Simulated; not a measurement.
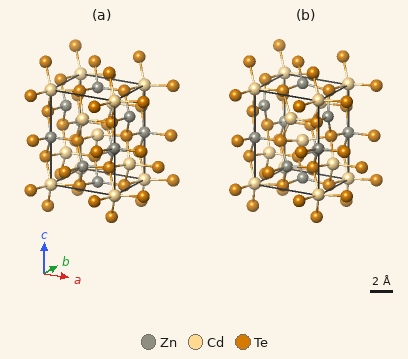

The structure of a defect cell of composition Zn$_{4}$Cd$_{4}$Te$_{7}$ (cell charge +2) before (left) and after (right) a relaxation, at one scale.

Style: ball-and-stick. Shown: the cell of the calculation (origin shifted), slightly off an axis.

Case: Te vacancy, atoms relaxed.

Method: DFT PBEsol, scalar-relativistic, plane waves, PAW. Settings: plane-wave cutoff 420 eV; k-point mesh 4 × 4 × 4; occupations gaussian; smearing width 0.05 eV; no spin polarisation; atoms relaxed in a fixed cell; force threshold 0.02 eV/Å; at most 50 steps.

Q: Summarise the run.

A: The run was cut off at its time limit before it had confirmed the relaxation, so the last structure need not be the relaxed one. The largest move is that of a Cd atom, 0.58 Å along [1 −1 −2]. Largest moves by element: Cd 0.58 Å, Zn 0.57 Å, Te 0.12 Å. The lattice vectors keep their values. Some distances before and after: Te–Zn 2.632 → 2.542 Å, Cd–Te 2.805 → 2.724 Å, Te–Zn 2.632 → 2.567 Å, Te–Zn 2.632 → 2.594 Å. Bond angles that change, for instance: Zn–Te–Cd 109.8° → 83.3°, Zn–Te–Cd 109.8° → 83.8°, Zn–Te–Cd 109.0° → 95.3°. Over 4 geometry steps the energy falls by 1.224 eV per cell of the calculation. The largest force component goes from 0.74 to 0.035 eV/Å. The run took 5.5 min on 4 threads of Intel(R) Xeon(R) Platinum 8375C CPU @ 2.90GHz (Ice Lake), with other jobs on the host, peak memory 3 GiB.

Limits of the set-up: the periodic images lie only 7.7 Å apart, so the values are limited by the cell's size; the cell is charged, on a uniform background, and energies carry no finite-size correction.
